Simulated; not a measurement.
## BiSi7O16 (charge −1): geometry relaxation (part 2 of 3)

Continued. System: BiSi7O16 (defect cell, 24 atoms in the cell, total charge −1). Method: DFT PBE, scalar-relativistic, plane waves, PAW, no spin polarisation; cutoff 420 eV, 2×2×2 k-mesh, Gaussian smearing of 0.02 eV. The structure derives from a Materials Project entry. It belongs to a series of runs on one base structure; here: Bi_Si, charge -1, atoms relaxed at the host's cell.

Geometry of the input (Å; fractional positions):
```
5.0263  -5.0263  0.0000
-5.0263  -5.0263  0.0000
0.0000  0.0000  -7.3717
Bi 0.5000  0.5000  0.0000
Si 0.0000  0.5000  0.5402
Si 0.0000  1.0000  1.0000
Si 0.5000  1.0000  0.4598
Si 0.7760  0.2666  0.2682
Si 0.2666  0.2240  0.7318
Si 0.2240  0.7334  0.2682
Si 0.7334  0.7760  0.7318
O  0.9290  0.3159  0.4260
O  0.4676  0.2606  0.8333
O  0.4241  0.8199  0.3425
O  0.8903  0.8534  0.8713
O  0.8534  0.1097  0.1287
O  0.3159  0.0710  0.5740
O  0.2606  0.5324  0.1667
O  0.8199  0.5759  0.6575
O  0.7394  0.4676  0.1667
O  0.1801  0.4241  0.6575
O  0.1466  0.8903  0.1287
O  0.6841  0.9290  0.5740
O  0.5759  0.1801  0.3425
O  0.1097  0.1466  0.8713
O  0.0710  0.6841  0.4260
O  0.5324  0.7394  0.8333
```

The program's output, continued
```
relax step   8: F+E_penalty+E_count = -25943.22284814 eV  Δ(F+E_penalty+E_count) = -2.545e-2 eV  max|allowed force component| = 4.714e-2 eV/Å  Δτ_max = 0.0712 Å  (6 SCF iters, dr2 threshold 1.08e-5 eV, accepted)
SCF iter   1: F=—  HF=-25943.224087 eV  |F-HF|=—  |Δ(HF+E_count)|=         —  Δρ=1.18e-3  dr2=3.03e-3  ethr=2.05e-5  ⟨swp⟩=3.0  Hψ=190  notcnv=0  defer=20
preconditioner: auto → Resta (q_TF=auto, 2.318 Å⁻¹)  ε∞=2.9  [insulator: Δε(μ)=4.259 eV  Ē_g=16.575 eV  σ=0.020 eV  W_gap=1.00  n_scr=80 (ndim 8)  ℏωp=22.8 eV  f_vac=0.209  D(μ)=0.00/eV (n_scr^D=0)  ε∞_Penn≈2.9]
SCF iter   2: F=—  HF=-25943.223581 eV  |F-HF|=—  |Δ(HF+E_count)|=   5.06e-4  Δρ=6.46e-4  dr2=9.38e-4  ethr=2.17e-6  ⟨swp⟩=1.0  Hψ=109  notcnv=0  defer=20
SCF iter   3: F=—  HF=-25943.223438 eV  |F-HF|=—  |Δ(HF+E_count)|=   1.43e-4  Δρ=1.37e-4  dr2=4.72e-5  ethr=6.70e-7  ⟨swp⟩=2.0  Hψ=130  notcnv=0  defer=20
SCF iter   4: F=—  HF=-25943.223371 eV  |F-HF|=—  |Δ(HF+E_count)|=   6.63e-5  Δρ=5.02e-5  dr2=5.83e-6  ethr=3.37e-8  ⟨swp⟩=2.0  Hψ=137  notcnv=0  defer=20
SCF iter   5: F=—  HF=-25943.223373 eV  |F-HF|=—  |Δ(HF+E_count)|=   1.99e-6  Δρ=2.30e-5  dr2=1.59e-6  ethr=4.16e-9  ⟨swp⟩=2.0  Hψ=127  notcnv=0  defer=20
SCF iter   6: F=—  HF=-25943.223373 eV  |F-HF|=—  |Δ(HF+E_count)|=   1.58e-7  Δρ=8.17e-6  dr2=1.77e-7  ethr=1.13e-9  ⟨swp⟩=2.0  Hψ=127  notcnv=0  defer=20
SCF iter   7: F=-25943.223373 eV  HF=-25943.223373 eV  |F-HF|=8.71e-9  |Δ(HF+E_count)|=   2.23e-8  Δρ=2.50e-6  dr2=1.95e-8  ethr=7.14e-11  ⟨swp⟩=17.0  Hψ=768  notcnv=0
SCF 9 converged in 7 iterations: F = -25943.223373 eV  dr2 = 1.95e-8
relax step   9: F+E_penalty+E_count = -25943.22337310 eV  Δ(F+E_penalty+E_count) = -5.250e-4 eV  max|allowed force component| = 3.709e-2 eV/Å  Δτ_max = 0.0141 Å  (7 SCF iters, accepted)
SCF iter   1: F=—  HF=-25943.223538 eV  |F-HF|=—  |Δ(HF+E_count)|=         —  Δρ=1.38e-4  dr2=6.33e-5  ethr=2.31e-7  ⟨swp⟩=2.0  Hψ=182  notcnv=0  defer=20
preconditioner: auto → Resta (q_TF=auto, 2.318 Å⁻¹)  ε∞=2.9  [insulator: Δε(μ)=4.262 eV  Ē_g=16.576 eV  σ=0.020 eV  W_gap=1.00  n_scr=80 (ndim 8)  ℏωp=22.8 eV  f_vac=0.209  D(μ)=0.00/eV (n_scr^D=0)  ε∞_Penn≈2.9]
SCF iter   2: F=—  HF=-25943.223493 eV  |F-HF|=—  |Δ(HF+E_count)|=   4.53e-5  Δρ=6.96e-5  dr2=1.65e-5  ethr=4.52e-8  ⟨swp⟩=2.0  Hψ=156  notcnv=0  defer=20
SCF iter   3: F=—  HF=-25943.223489 eV  |F-HF|=—  |Δ(HF+E_count)|=   4.04e-6  Δρ=3.24e-5  dr2=2.99e-6  ethr=1.18e-8  ⟨swp⟩=2.0  Hψ=123  notcnv=0  defer=20
SCF iter   4: F=—  HF=-25943.223488 eV  |F-HF|=—  |Δ(HF+E_count)|=   6.22e-7  Δρ=7.67e-6  dr2=2.67e-7  ethr=2.14e-9  ⟨swp⟩=2.0  Hψ=127  notcnv=0  defer=20
SCF iter   5: F=-25943.223488 eV  HF=-25943.223488 eV  |F-HF|=4.41e-8  |Δ(HF+E_count)|=   1.21e-8  Δρ=5.04e-6  dr2=7.40e-8  ethr=7.14e-11  ⟨swp⟩=14.0  Hψ=734  notcnv=0
SCF 10 converged in 5 iterations: F = -25943.223488 eV  dr2 = 7.40e-8
relax step  10: F+E_penalty+E_count = -25943.22348843 eV  Δ(F+E_penalty+E_count) = -1.153e-4 eV  max|allowed force component| = 1.505e-3 eV/Å  Δτ_max = 0.0012 Å  (5 SCF iters, accepted)
```

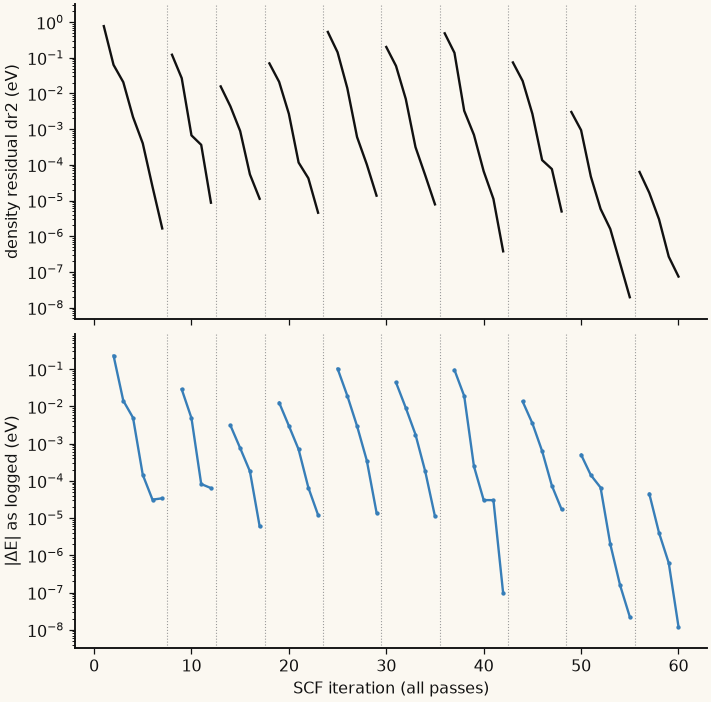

Convergence of the self-consistent field: density residual dr2 and size of the energy change against the SCF iteration. The dotted lines part the SCF passes of the relaxation: geometry steps, rejected trials and re-solves on a re-selected basis. The 10 passes take 5 to 7 iterations each, 60 in all.

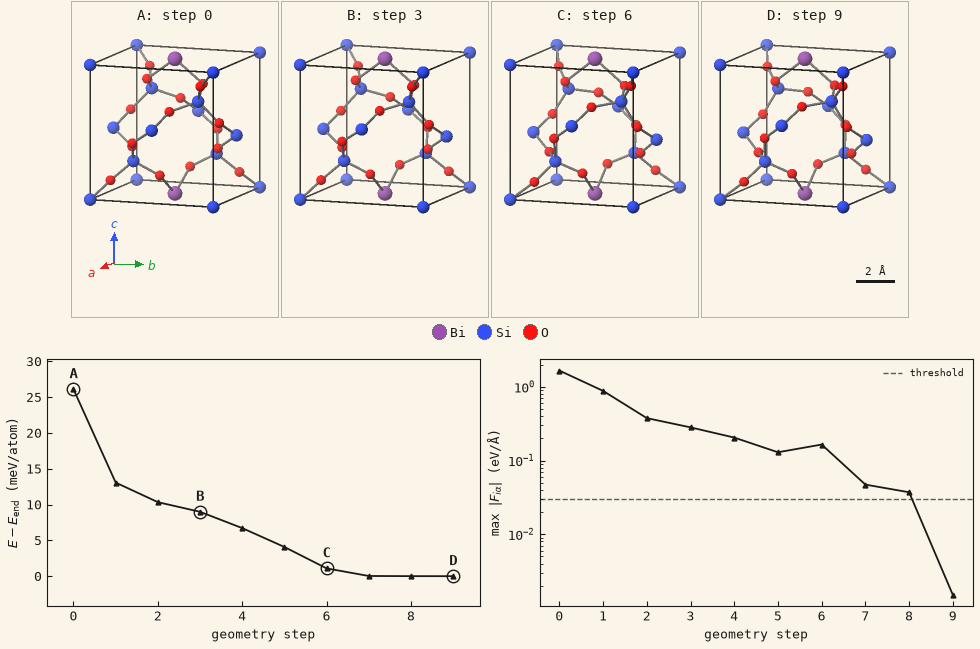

Frames of the relaxation (ball-and-stick view of the cell of the calculation, seen slightly off an axis) above the curves, on which the letters mark them (the first geometry is step 0 here and step 1 in the log).

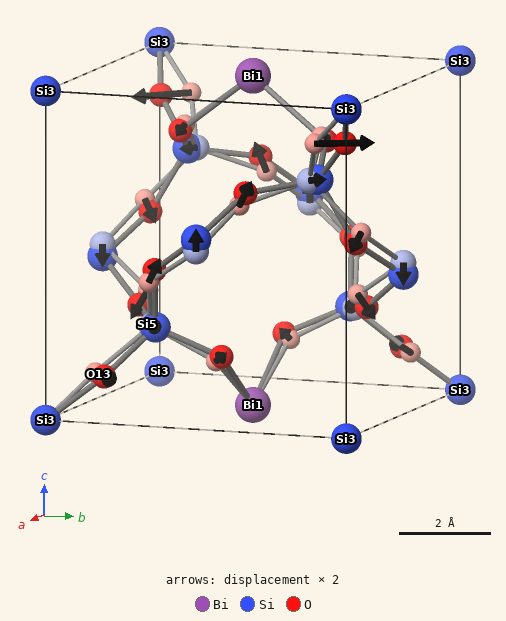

Start (faint) and end (solid) with the displacements as black arrows, magnified 2 times (ball-and-stick view of the cell of the calculation, seen slightly off an axis). The largest moves, 0.70 Å, are those of O12, O13, O19 and O22. Largest moves by element: O 0.70 Å, Si 0.26 Å. Bi stays in place. The lattice vectors keep their values. Among the contacts that change: Bi1–O10 2.112 → 2.205 Å, Si5–O17 1.634 → 1.599 Å, Si5–O21 1.644 → 1.664 Å, Si5–O13 1.613 → 1.629 Å. Among the angles that change: Si4–O21–Si5 139.0° → 146.3°, O16–Si8–O20 114.8° → 111.0°, O10–Bi1–O24 108.8° → 105.1°. The energy falls by 26.1 meV per atom in 9 geometry steps. The largest force component goes from 1.7 to 0.0015 eV/Å. (Atoms are counted from 1 in the order of the input.)

```
SCF converged after 5 iterations
Free energy (F): -25943.223488 eV
Harris-Foulkes:  -25943.223488 eV  (|F-HF|=4.41e-8)
Internal energy: -25943.223488 eV  (E = F + TS)
E sigma→0 (E₀):  -25943.223488 eV
Fermi energy:    5.225761 eV
--- Per-component energies (eV) ---
  E_band       = -824.155721
  E_kinetic    = 3470.221453
  E_local      = -10704.844883  (includes V_loc(G=0)·N_el)
  E_nonlocal   = 1501.794797
  E_hartree    = 3900.701658
  E_xc         = -1736.321298
  E_vxc        = -2001.444328  (∫ρ·V_xc dr)
  E_paw        = -16795.628825  (= ΣΔE_a)
  E_vpaw       = -891.332797  (= ΣTr[D̂ρ^β])
  E_aug_tail   = 0.040413  (compensation charges beyond the density's cutoff)
  E_ewald      = -5579.186805
  E_smearing   = -0.000000  (= −TS)
  E_closure    = -0.000000  (closes the sum)
  E_deformation_potential = -10.363248  (in the stress; not in F)
  Σ components = -25943.223488   (vs F -25943.223488, Δ=0.00e0)
--- Forces (eV/Å), atoms counted from 1 ---
  atom   1  Bi     0.00000000    -0.00000000     0.00000000
  atom   2  Si    -0.00000000     0.00000000    -0.00111021
  atom   3  Si     0.00000000     0.00000000     0.00000000
  atom   4  Si     0.00000000     0.00000000     0.00111021
  atom   5  Si     0.00054224    -0.00107946     0.00010949
  atom   6  Si     0.00107946     0.00054224    -0.00010949
  atom   7  Si    -0.00054224     0.00107946     0.00010949
  atom   8  Si    -0.00107946    -0.00054224    -0.00010949
  atom   9  O      0.00018426     0.00043298    -0.00003619
  atom  10  O     -0.00150509    -0.00144122    -0.00107945
  atom  11  O      0.00035452    -0.00115334    -0.00074895
  atom  12  O      0.00021289     0.00005041     0.00009951
  atom  13  O     -0.00005041     0.00021289    -0.00009951
  atom  14  O     -0.00043298     0.00018426     0.00003619
  atom  15  O      0.00144122    -0.00150509     0.00107945
  atom  16  O      0.00115334     0.00035452     0.00074895
  atom  17  O     -0.00144122     0.00150509     0.00107945
  atom  18  O     -0.00115334    -0.00035452     0.00074895
  atom  19  O      0.00005041    -0.00021289    -0.00009951
  atom  20  O      0.00043298    -0.00018426     0.00003619
  atom  21  O     -0.00035452     0.00115334    -0.00074895
  atom  22  O     -0.00021289    -0.00005041     0.00009951
  atom  23  O     -0.00018426    -0.00043298    -0.00003619
  atom  24  O      0.00150509     0.00144122    -0.00107945
  max |Σ_I F_I| component: 2.73e-17 eV/Å
--- Charged-cell corrections in eV (Makov–Payne, q = -1.000 e, ε = [3.880, 3.880, 4.091]) ---
  F (periodic)     = -25943.223488  (uncorrected; the corrections below are reported, never added to it)
  E_corr1          = +0.718980  (monopole, q²α_M/2ε̄L, of the cell on which ε is isotropic)
  F Makov-Payne    = -25942.504509  (F + E_corr1; no measured alignment; for a localised charge, not one spread in a band: unchecked)
  no potential alignment in this run, which stands beside a crystal: run the host's input off dft write-host-input, and read the two finished runs by dft place-levels (neither reads a slab, a wire or a sheet, whose cell leaves a vacuum)
--- Band table (eV) ---
  k-point 0: bands = ["-19.0236", "-19.0235", "-19.0205", "-18.9153", "-18.8543", "-17.4631", "-17.1564", "-17.1303", "-16.7273", "-16.4047", "-16.3836", "-16.0153", "-15.8605", "-15.7952", "-15.7535", "-15.7003", "-15.6971", "-14.8172", "-14.3841", "-14.3347", "-14.3238", "-7.2283", "-6.5529", "-6.4722", "-6.3656", "-5.3760", "-4.9423", "-4.8563", "-4.1732", "-3.9177", "-3.7787", "-3.6600", "-3.6076", "-3.4753", "-2.1227", "-2.0212", "-1.8336", "-1.5162", "-1.3161", "-1.2108", "-1.1029", "-1.0255", "-0.9372", "-0.8539", "-0.7786", "-0.6410", "-0.5421", "-0.4940", "-0.3763", "-0.2008", "-0.1276", "-0.0463", "0.0381", "0.1619", "0.2287", "0.2956", "0.4394", "0.5555", "0.6966", "0.7892", "0.8685", "0.9578", "1.0429", "1.1083", "1.2733", "1.5190", "1.6116", "1.7667", "1.8110", "3.0950", "7.3565", "7.4897", "7.9718", "8.5417", "9.5409", "9.6851", "10.0302", "10.2858", "10.4748", "10.6686", "10.8632", "11.0373", "11.1171", "11.2159", "11.4076", "11.5220", "11.6984", "11.7995", "11.8713", "12.1010", "12.2252", "12.3786", "12.5632", "12.6804"]
--- Relaxed structure (10 steps of the walk, 10 accepted, 0 SCFs on fresh bases) ---
  F+E_penalty+E_count = -25943.22348843 eV   max|allowed force component| = 1.505e-3 eV/Å
  atoms:
    - { symbol: Bi, position: [0.5, 0.5, -4.4122705406838805e-20] }
    - { symbol: Si, position: [0.0, 0.5, 0.5756877519804139] }
    - { symbol: Si, position: [0.0, 1.0, 1.0] }
    - { symbol: Si, position: [0.5, 1.0, 0.42431224801958634] }
    - { symbol: Si, position: [0.7969878540562676, 0.2884174296434871, 0.2681692422812403] }
    - { symbol: Si, position: [0.28841742964348704, 0.2030121459437324, 0.7318307577187599] }
    - { symbol: Si, position: [0.20301214594373235, 0.7115825703565128, 0.2681692422812403] }
    - { symbol: Si, position: [0.7115825703565128, 0.7969878540562676, 0.7318307577187599] }
    - { symbol: O, position: [0.9068704715939098, 0.3267037020841337, 0.46049654638407594] }
    - { symbol: O, position: [0.4883525751122417, 0.25405494324732136, 0.8181532974780567] }
    - { symbol: O, position: [0.39660907532726575, 0.8386699255479255, 0.3008791112408482] }
    - { symbol: O, position: [0.8313949972734931, 0.9314499439766721, 0.8685059867702166] }
    - { symbol: O, position: [0.9314499439766719, 0.16860500272650691, 0.13149401322978352] }
    - { symbol: O, position: [0.32670370208413385, 0.09312952840609018, 0.5395034536159242] }
    - { symbol: O, position: [0.25405494324732136, 0.5116474248877583, 0.18184670252194374] }
    - { symbol: O, position: [0.8386699255479255, 0.6033909246727345, 0.6991208887591518] }
    - { symbol: O, position: [0.7459450567526784, 0.4883525751122415, 0.18184670252194374] }
    - { symbol: O, position: [0.16133007445207465, 0.3966090753272656, 0.6991208887591518] }
    - { symbol: O, position: [0.0685500560233282, 0.8313949972734931, 0.13149401322978352] }
    - { symbol: O, position: [0.6732962979158662, 0.9068704715939099, 0.5395034536159242] }
    - { symbol: O, position: [0.6033909246727345, 0.16133007445207467, 0.3008791112408482] }
    - { symbol: O, position: [0.16860500272650691, 0.06855005602332802, 0.8685059867702166] }
    - { symbol: O, position: [0.09312952840609001, 0.6732962979158662, 0.46049654638407594] }
    - { symbol: O, position: [0.5116474248877582, 0.7459450567526785, 0.8181532974780567] }
```

Trajectory as extended XYZ (Å, eV, eV/Å), 10 frames, from step=1 to step=10
```
24
Lattice="5.0263 -5.0263 0.0000 -5.0263 -5.0263 0.0000 0.0000 0.0000 -7.3717" Properties=species:S:1:pos:R:3:forces:R:3 step=1 energy=-25942.59691
Bi    0.0000   -5.0263    0.0000    0.0000   0.0000   0.0000
Si   -2.5131   -2.5131   -3.9823    0.0000   0.0000   0.2970
Si   -5.0263   -5.0263   -7.3717    0.0000   0.0000   0.0000
Si   -2.5131   -7.5394   -3.3895    0.0000   0.0000  -0.2970
Si    2.5606   -5.2407   -1.9769   -1.3509  -1.0883   0.6982
Si    0.2144   -2.4657   -5.3948    1.0883  -1.3509  -0.6982
Si   -2.5606   -4.8119   -1.9769    1.3509   1.0883   0.6982
Si   -0.2144   -7.5869   -5.3948   -1.0883   1.3509  -0.6982
O     3.0816   -6.2570   -3.1407    0.3422   0.0259  -0.4752
O     1.0406   -3.6598   -6.1431    0.1256   1.6606   1.2347
O    -1.9894   -6.2523   -2.5249   -0.1482  -0.2601  -0.1615
O     0.1855   -8.7642   -6.4230    0.1408  -0.3784  -0.0738
O     3.7379   -4.8408   -0.9487    0.3784   0.1408   0.0738
O     1.2307   -1.9447   -4.2310   -0.0259   0.3422   0.4752
O    -1.3665   -3.9857   -1.2286   -1.6606   0.1256  -1.2347
O     1.2261   -7.0157   -4.8468    0.2601  -0.1482   0.1615
O     1.3665   -6.0669   -1.2286    1.6606  -0.1256  -1.2347
O    -1.2261   -3.0369   -4.8468   -0.2601   0.1482   0.1615
O    -3.7379   -5.2118   -0.9487   -0.3784  -0.1408   0.0738
O    -1.2307   -8.1079   -4.2310    0.0259  -0.3422   0.4752
O     1.9894   -3.8002   -2.5249    0.1482   0.2601  -0.1615
O    -0.1855   -1.2884   -6.4230   -0.1408   0.3784  -0.0738
O    -3.0816   -3.7956   -3.1407   -0.3422  -0.0259  -0.4752
O    -1.0406   -6.3928   -6.1431   -0.1256  -1.6606   1.2347
24
Lattice="5.0263 -5.0263 0.0000 -5.0263 -5.0263 0.0000 0.0000 0.0000 -7.3717" Properties=species:S:1:pos:R:3:forces:R:3 step=2 energy=-25942.90971
Bi    0.0000   -5.0263    0.0000    0.0000   0.0000   0.0000
Si   -2.5131   -2.5131   -4.0116    0.0000   0.0000   0.3215
Si   -5.0263   -5.0263   -7.3717    0.0000   0.0000   0.0000
Si   -2.5131   -7.5394   -3.3601    0.0000   0.0000  -0.3215
Si    2.5689   -5.2676   -1.9918   -0.8804  -0.7708   0.4733
Si    0.2413   -2.4574   -5.3800    0.7708  -0.8804  -0.4733
Si   -2.5689   -4.7850   -1.9918    0.8804   0.7708   0.4733
Si   -0.2413   -7.5952   -5.3800   -0.7708   0.8804  -0.4733
O     3.0958   -6.2579   -3.1784    0.2995   0.1408  -0.3941
O     1.1004   -3.6218   -6.1034   -0.3063   0.3890   0.2377
O    -1.9922   -6.2400   -2.5108   -0.0654  -0.2120  -0.0651
O     0.1667   -8.7671   -6.4171    0.0890  -0.2620  -0.0161
O     3.7409   -4.8596   -0.9546    0.2620   0.0890   0.0161
O     1.2316   -1.9305   -4.1933   -0.1408   0.2995   0.3941
O    -1.4045   -3.9259   -1.2683   -0.3890  -0.3063  -0.2377
O     1.2137   -7.0185   -4.8609    0.2120  -0.0654   0.0651
O     1.4045   -6.1267   -1.2683    0.3890   0.3063  -0.2377
O    -1.2137   -3.0341   -4.8609   -0.2120   0.0654   0.0651
O    -3.7409   -5.1930   -0.9546   -0.2620  -0.0890   0.0161
O    -1.2316   -8.1221   -4.1933    0.1408  -0.2995   0.3941
O     1.9922   -3.8126   -2.5108    0.0654   0.2120  -0.0651
O    -0.1667   -1.2854   -6.4171   -0.0890   0.2620  -0.0161
O    -3.0958   -3.7947   -3.1784   -0.2995  -0.1408  -0.3941
O    -1.1004   -6.4307   -6.1034    0.3063  -0.3890   0.2377
24
Lattice="5.0263 -5.0263 0.0000 -5.0263 -5.0263 0.0000 0.0000 0.0000 -7.3717" Properties=species:S:1:pos:R:3:forces:R:3 step=3 energy=-25942.97538
Bi    0.0000   -5.0263    0.0000    0.0000   0.0000   0.0000
Si   -2.5131   -2.5131   -4.0222    0.0000   0.0000   0.2192
Si   -5.0263   -5.0263   -7.3717    0.0000   0.0000   0.0000
Si   -2.5131   -7.5394   -3.3496    0.0000   0.0000  -0.2192
Si    2.5604   -5.2835   -1.9916   -0.3527  -0.3761   0.2024
Si    0.2572   -2.4659   -5.3801    0.3761  -0.3527  -0.2024
Si   -2.5604   -4.7691   -1.9916    0.3527   0.3761   0.2024
Si   -0.2572   -7.5867   -5.3801   -0.3761   0.3527  -0.2024
O     3.0993   -6.2543   -3.1965    0.1834   0.1974  -0.1948
O     1.1131   -3.6207   -6.0946   -0.1795   0.0165  -0.0093
O    -1.9921   -6.2373   -2.5028   -0.0492  -0.0917  -0.0078
O     0.1561   -8.7654   -6.4169    0.0090  -0.1289   0.0596
O     3.7391   -4.8702   -0.9548    0.1289   0.0090  -0.0596
O     1.2280   -1.9270   -4.1752   -0.1974   0.1834   0.1948
O    -1.4056   -3.9132   -1.2771   -0.0165  -0.1795   0.0093
O     1.2110   -7.0184   -4.8689    0.0917  -0.0492   0.0078
O     1.4056   -6.1394   -1.2771    0.0165   0.1795   0.0093
O    -1.2110   -3.0342   -4.8689   -0.0917   0.0492   0.0078
O    -3.7391   -5.1824   -0.9548   -0.1289  -0.0090  -0.0596
O    -1.2280   -8.1256   -4.1752    0.1974  -0.1834   0.1948
O     1.9921   -3.8153   -2.5028    0.0492   0.0917  -0.0078
O    -0.1561   -1.2872   -6.4169   -0.0090   0.1289   0.0596
O    -3.0993   -3.7983   -3.1965   -0.1834  -0.1974  -0.1948
O    -1.1131   -6.4319   -6.0946    0.1795  -0.0165  -0.0093
```

Timing: the PBE relaxation behind this (24 atoms in its input) took 12 s (wall time) on 8 threads of Arm Neoverse V1, with a peak memory of 0.46 GiB. Command: `dft run input.yaml --threads 8 --pin off --max-ram 16384MiB --backend cpu --events-out ev --progress --plain --runs-dir out`. The machine was shared with other jobs. The program was a development build.
